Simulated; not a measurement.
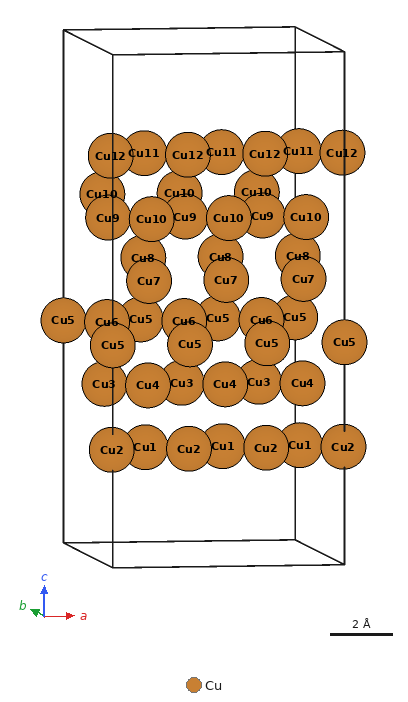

Figure 1. The structure as given in the input (spheres-only view of the 3 × 1 repeat of the cell, with the vacuum cut short, seen slightly off an axis; atoms are numbered from 1 in the order of the input). An atom can appear more than once, as a periodic image.

**Cu: one change and its effect**

System: Cu (slab, 12 atoms in the cell).
Method of run A: DFT PBEsol, scalar-relativistic, plane waves, PAW, no spin polarisation.

The structure derives from a Materials Project entry. Text and figures count atoms from 1; the logs count them from 0 in places.

### Input, run A
```yaml
crystal:
  lattice:
    - [2.5205910259, 0.0, 0.0]
    - [-1.260295513, 4.6594847538, 0.0]
    - [0.0, 0.0, 24.9640555608]
  atoms:
    - { symbol: Cu, position: [0.7804633151, 0.5609266302, 0.3004319543] }
    - { symbol: Cu, position: [0.0487531169, 0.0975062338, 0.3133073121] }
    - { symbol: Cu, position: [0.3902021258, 0.7804042516, 0.377684101] }
    - { symbol: Cu, position: [0.6584919276, 0.3169838551, 0.3905594588] }
    - { symbol: Cu, position: [0.9999409365, 0.9998818729, 0.4549362478] }
    - { symbol: Cu, position: [0.2682307382, 0.5364614765, 0.4678116055] }
    - { symbol: Cu, position: [0.6096797471, 0.2193594943, 0.5321883945] }
    - { symbol: Cu, position: [0.8779695489, 0.7559390978, 0.5450637522] }
    - { symbol: Cu, position: [0.2194185578, 0.4388371156, 0.6094405412] }
    - { symbol: Cu, position: [0.4877083596, 0.9754167192, 0.622315899] }
    - { symbol: Cu, position: [0.8291573685, 0.658314737, 0.6866926879] }
    - { symbol: Cu, position: [0.0974471703, 0.1948943405, 0.6995680457] }
basis:
  ecutwfc: 420
kpoints:
  mp_grid: { grid: [14, 8, 1] }
hamiltonian:
  xc: pbesol
scf:
  occupations: { method: gaussian, width: 0.1 }
output:
  forces: true
  stress: true
  eigenvalues: true
efield:
  axis: 3
  dipole_correction: true
  ramp_width: 0.04
```

Command:
```bash
dft run input.yaml --threads 2 --pin off --max-ram 5120MiB --backend cpu --events-out ev --progress --plain --runs-dir out
```

Hardware: 2 threads of Intel Xeon (Granite Rapids), 32 GiB of memory available, shared host.

### Output, shortened to warnings, some set-up lines, iterations and results (run A)
```
Warning: crystal.symmetry: narrowed to the stabiliser of the k-point mesh — unitary ops 2 → 1; excluded 1 operation that carries a point of the 14×8×1 mesh (shift [0, 0, 0]) off the mesh (the run samples exactly the mesh kpoints.mp_grid names, as under crystal.symmetry.detect: false, and its converged state has the mesh's symmetry, not the crystal's; ε∞, the Born charges and the force constants …
Basis set: ecut = 420 eV, 5697 PW (Γ), exchange–correlation on 36×72×360 points (8 copies of the dense FFT grid, shifted against one another)
Symmetry: 1 space group operations
k-points: 58 of 112 (time reversal used)
Initial density: superposition of atomic densities (neutral atoms: chi_scale 0, normalization atom), corrected by the library's trained network
[...]
SCF iter   1: F=—  HF=-79062.618244 eV  |F-HF|=—  |Δ(HF+E_count)|=         —  Δρ=1.42e-2  dr2=3.54e-1  ethr=1.77e-3  p=0.000 e·Å  D=3.07e-12 V/Å  ΔV_dip=-0.00 eV  …
SCF iter   2: F=—  HF=-79063.266280 eV  |F-HF|=—  |Δ(HF+E_count)|=   6.48e-1  Δρ=4.11e-2  dr2=2.65e0  ethr=1.55e-4  p=0.000 e·Å  D=3.22e-5 V/Å  ΔV_dip=-0.00 eV  …
SCF iter   3: F=—  HF=-79062.559367 eV  |F-HF|=—  |Δ(HF+E_count)|=   7.07e-1  Δρ=2.75e-3  dr2=1.30e-2  ethr=1.55e-4  p=-0.000 e·Å  D=-8.59e-7 V/Å  ΔV_dip=0.00 eV  …
SCF iter   4: F=—  HF=-79062.555307 eV  |F-HF|=—  |Δ(HF+E_count)|=   4.06e-3  Δρ=1.06e-3  dr2=2.28e-3  ethr=5.70e-6  p=0.000 e·Å  D=4.04e-5 V/Å  ΔV_dip=-0.00 eV  …
SCF iter   5: F=—  HF=-79062.554936 eV  |F-HF|=—  |Δ(HF+E_count)|=   3.70e-4  Δρ=3.69e-4  dr2=3.12e-4  ethr=1.00e-6  p=-0.000 e·Å  D=-1.85e-5 V/Å  ΔV_dip=0.00 eV  …
SCF iter   6: F=—  HF=-79062.554906 eV  |F-HF|=—  |Δ(HF+E_count)|=   3.04e-5  Δρ=8.89e-5  dr2=2.13e-5  ethr=1.37e-7  p=0.000 e·Å  D=9.03e-7 V/Å  ΔV_dip=-0.00 eV  …
SCF iter   7: F=—  HF=-79062.555025 eV  |F-HF|=—  |Δ(HF+E_count)|=   1.19e-4  Δρ=6.39e-5  dr2=1.07e-5  ethr=9.36e-9  p=-0.000 e·Å  D=-7.92e-7 V/Å  ΔV_dip=0.00 eV  …
SCF iter   8: F=—  HF=-79062.555026 eV  |F-HF|=—  |Δ(HF+E_count)|=   7.07e-7  Δρ=1.91e-5  dr2=1.23e-6  ethr=4.70e-9  p=-0.000 e·Å  D=-6.98e-8 V/Å  ΔV_dip=0.00 eV  …
SCF iter   9: F=-79062.555027 eV  HF=-79062.555026 eV  |F-HF|=2.90e-7  |Δ(HF+E_count)|=   3.74e-7  Δρ=6.07e-6  dr2=7.07e-8  ethr=4.39e-11  p=0.000 e·Å  D=2.39e-7 V/Å  …
SCF 1 converged in 9 iterations: F = -79062.555027 eV  dr2 = 7.07e-8
SCF converged after 9 iterations
Free energy (F): -79062.555027 eV
Harris-Foulkes:  -79062.555026 eV  (|F-HF|=2.90e-7)
Internal energy: -79062.530523 eV  (E = F + TS)
E sigma→0 (E₀):  -79062.542775 eV
Entropy (-TS):   -0.024504 eV (-2.042 meV/atom)
Fermi energy:    5.631658 eV
Dipole field:    D = -0.000007 V/Å  (p = -0.000011 e·Å, saw-weighted, corrected)
Work function:   Φ+ = 4.7184 eV   Φ− = 4.7183 eV
Levels:          The Fermi level and band energies are counted from a zero that moves with the ramp; work functions are not
--- Per-component energies (eV) ---
  E_band       = -6827.868690
  E_kinetic    = 3603.940037
  E_local      = -535417.432000  (includes V_loc(G=0)·N_el)
  E_nonlocal   = 4707.457337
  E_hartree    = 263533.194778
  E_xc         = -1065.761289
  E_vxc        = -1381.216191  (∫ρ·V_xc dr)
  E_paw        = -19523.507950  (= ΣΔE_a)
  E_vpaw       = -5406.951792  (= ΣTr[D̂ρ^β])
  E_aug_tail   = 0.003139  (compensation charges beyond the density's cutoff)
  E_efield     = 0.000000  (sawtooth field / dipole correction)
  E_vefield    = 0.000000  (∫n·V_field dr)
  E_ewald      = 205097.101000
  E_core_change = 2.474426  (= ΣΔE_core)
  E_smearing   = -0.024504  (= −TS)
  E_closure    = -0.000000  (closes the sum)
  Σ components = -79062.555027   (vs F -79062.555027, Δ=0.00e0)
--- Forces (eV/Å), atoms counted from 1 ---
  atom   1  Cu     0.00371321    -0.00453860     0.29870291
  atom   2  Cu    -0.00136219     0.03746151     0.01616133
  atom   3  Cu     0.00725795     0.05853598    -0.18993639
  atom   4  Cu    -0.00236472    -0.03460792    -0.06201755
  atom   5  Cu     0.00134475    -0.00060428     0.01279897
  atom   6  Cu    -0.00757271    -0.00060583    -0.04999172
  atom   7  Cu     0.00757240     0.00060350     0.04999030
  atom   8  Cu    -0.00134472     0.00060355    -0.01280037
  atom   9  Cu     0.00236509     0.03460848     0.06201877
  atom  10  Cu    -0.00725766    -0.05853366     0.18993725
  atom  11  Cu     0.00136243    -0.03746404    -0.01616124
  atom  12  Cu    -0.00371296     0.00454204    -0.29871655
  max |Σ_I F_I| component: 1.43e-5 eV/Å
--- Stress (GPa, compression-positive) ---
       -1.688272      -0.042446      -0.025425
       -0.042446      -1.627124      -0.256914
       -0.025425      -0.256914      -0.861127
  P = ⅓ Tr σ = -1.3922 GPa (-13.922 kbar)
```

For run B the input was changed thus:
```diff
-  mp_grid: { grid: [14, 8, 1] }
+  mp_grid: { grid: [7, 4, 1] }
```

Predict how the results change.

The free energy of run B is 5.2 meV per atom lower, which measures how much it depends on this numerical setting. The largest force goes from 0.299 to 0.338 eV/Å. The work function goes from 4.72 to 4.65 eV. The SCF takes 10 iterations against 9. The irreducible k-points go from 58 to 15. On the same kind of shared host run B took about 0.24 times as long.

### Output, shortened to warnings, some set-up lines, iterations and results (run B)
```
Warning: crystal.symmetry: narrowed to the stabiliser of the k-point mesh — unitary ops 2 → 1; excluded 1 operation that carries a point of the 7×4×1 mesh (shift [0, 0, 0]) off the mesh (the run samples exactly the mesh kpoints.mp_grid names, as under crystal.symmetry.detect: false, and its converged state has the mesh's symmetry, not the crystal's; ε∞, the Born charges and the force constants of …
Basis set: ecut = 420 eV, 5697 PW (Γ), exchange–correlation on 36×72×360 points (8 copies of the dense FFT grid, shifted against one another)
Symmetry: 1 space group operations
k-points: 15 of 28 (time reversal used)
Initial density: superposition of atomic densities (neutral atoms: chi_scale 0, normalization atom), corrected by the library's trained network
[...]
SCF iter   1: F=—  HF=-79062.683095 eV  |F-HF|=—  |Δ(HF+E_count)|=         —  Δρ=1.42e-2  dr2=4.16e-1  ethr=1.77e-3  p=0.000 e·Å  D=3.07e-12 V/Å  ΔV_dip=-0.00 eV  …
SCF iter   2: F=—  HF=-79063.338053 eV  |F-HF|=—  |Δ(HF+E_count)|=   6.55e-1  Δρ=4.12e-2  dr2=2.67e0  ethr=1.83e-4  p=0.000 e·Å  D=1.18e-5 V/Å  ΔV_dip=-0.00 eV  …
SCF iter   3: F=—  HF=-79062.620713 eV  |F-HF|=—  |Δ(HF+E_count)|=   7.17e-1  Δρ=2.48e-3  dr2=1.90e-2  ethr=1.83e-4  p=-0.000 e·Å  D=-8.27e-6 V/Å  ΔV_dip=0.00 eV  …
SCF iter   4: F=—  HF=-79062.617764 eV  |F-HF|=—  |Δ(HF+E_count)|=   2.95e-3  Δρ=1.07e-3  dr2=2.39e-3  ethr=8.32e-6  p=0.000 e·Å  D=2.82e-5 V/Å  ΔV_dip=-0.00 eV  …
SCF iter   5: F=—  HF=-79062.617431 eV  |F-HF|=—  |Δ(HF+E_count)|=   3.33e-4  Δρ=3.39e-4  dr2=1.91e-4  ethr=1.05e-6  p=-0.000 e·Å  D=-5.32e-6 V/Å  ΔV_dip=0.00 eV  …
SCF iter   6: F=—  HF=-79062.617447 eV  |F-HF|=—  |Δ(HF+E_count)|=   1.59e-5  Δρ=7.83e-5  dr2=1.37e-5  ethr=8.40e-8  p=0.000 e·Å  D=3.03e-7 V/Å  ΔV_dip=-0.00 eV  …
SCF iter   7: F=—  HF=-79062.617576 eV  |F-HF|=—  |Δ(HF+E_count)|=   1.29e-4  Δρ=6.54e-5  dr2=8.72e-6  ethr=6.02e-9  p=-0.000 e·Å  D=-8.71e-7 V/Å  ΔV_dip=0.00 eV  …
SCF iter   8: F=—  HF=-79062.617577 eV  |F-HF|=—  |Δ(HF+E_count)|=   1.23e-6  Δρ=1.67e-5  dr2=7.59e-7  ethr=3.82e-9  p=-0.000 e·Å  D=-4.77e-7 V/Å  ΔV_dip=0.00 eV  …
SCF iter   9: F=—  HF=-79062.617578 eV  |F-HF|=—  |Δ(HF+E_count)|=   7.64e-7  Δρ=1.03e-5  dr2=2.01e-7  ethr=3.33e-10  p=-0.000 e·Å  D=-5.93e-7 V/Å  ΔV_dip=0.00 eV  …
SCF iter  10: F=-79062.617578 eV  HF=-79062.617578 eV  |F-HF|=9.12e-9  |Δ(HF+E_count)|=   1.98e-7  Δρ=6.60e-6  dr2=9.37e-8  ethr=4.39e-11  p=0.000 e·Å  D=1.95e-7 V/Å  …
SCF 1 converged in 10 iterations: F = -79062.617578 eV  dr2 = 9.37e-8
SCF converged after 10 iterations
Free energy (F): -79062.617578 eV
Harris-Foulkes:  -79062.617578 eV  (|F-HF|=9.12e-9)
Internal energy: -79062.597825 eV  (E = F + TS)
E sigma→0 (E₀):  -79062.607702 eV
Entropy (-TS):   -0.019753 eV (-1.646 meV/atom)
Fermi energy:    5.674783 eV
Dipole field:    D = 0.000032 V/Å  (p = 0.000051 e·Å, saw-weighted, corrected)
Work function:   Φ+ = 4.6469 eV   Φ− = 4.6477 eV
Levels:          The Fermi level and band energies are counted from a zero that moves with the ramp; work functions are not
--- Per-component energies (eV) ---
  E_band       = -6822.114729
  E_kinetic    = 3604.032723
  E_local      = -535423.318153  (includes V_loc(G=0)·N_el)
  E_nonlocal   = 4707.572676
  E_hartree    = 263539.000642
  E_xc         = -1065.807218
  E_vxc        = -1381.275834  (∫ρ·V_xc dr)
  E_paw        = -19523.657061  (= ΣΔE_a)
  E_vpaw       = -5407.236549  (= ΣTr[D̂ρ^β])
  E_aug_tail   = 0.003139  (compensation charges beyond the density's cutoff)
  E_efield     = 0.000000  (sawtooth field / dipole correction)
  E_vefield    = 0.000000  (∫n·V_field dr)
  E_ewald      = 205097.101000
  E_core_change = 2.474426  (= ΣΔE_core)
  E_smearing   = -0.019753  (= −TS)
  E_closure    = -0.000000  (closes the sum)
  Σ components = -79062.617578   (vs F -79062.617578, Δ=0.00e0)
--- Forces (eV/Å), atoms counted from 1 ---
  atom   1  Cu     0.00775484     0.00491505     0.33766462
  atom   2  Cu    -0.00762182     0.03028289     0.02414849
  atom   3  Cu    -0.00137848     0.06111258    -0.23581858
  atom   4  Cu    -0.00111814    -0.00076130    -0.09913731
  atom   5  Cu    -0.01615472    -0.02028710    -0.01403147
  atom   6  Cu     0.01907461    -0.00077332    -0.06286357
  atom   7  Cu    -0.01907430     0.00077598     0.06286113
  atom   8  Cu     0.01615415     0.02028596     0.01403126
  atom   9  Cu     0.00111928     0.00076008     0.09913810
  atom  10  Cu     0.00137772    -0.06111373     0.23581902
  atom  11  Cu     0.00762240    -0.03028527    -0.02416179
  atom  12  Cu    -0.00775549    -0.00491094    -0.33769311
  max |Σ_I F_I| component: 4.32e-5 eV/Å
--- Stress (GPa, compression-positive) ---
       -1.911749      -0.031382       0.007632
       -0.031381      -1.504683      -0.357079
        0.007632      -0.357079      -0.806209
  P = ⅓ Tr σ = -1.4075 GPa (-14.075 kbar)
```

### The two runs side by side

| quantity | run A | run B |
| --- | --- | --- |
| outcome | converged | converged |
| free energy per atom (eV) | −6588.5463 | −6588.5515 |
| energy per atom, smearing taken to zero (eV) | −6588.5452 | −6588.5506 |
| gap on the mesh (eV) | 0.00 | 0.00 |
| work function (eV) | 4.72 | 4.65 |
| largest force (eV/Å) | 0.299 | 0.338 |
| SCF iterations | 9 | 10 |
| irreducible k-points | 58 | 15 |
| plane waves at Γ | 5697 | 5697 |
| wall time (shared host) | 68 s | 17 s |

For both runs: Warnings: the k-point mesh lowers the symmetry that the run can use.
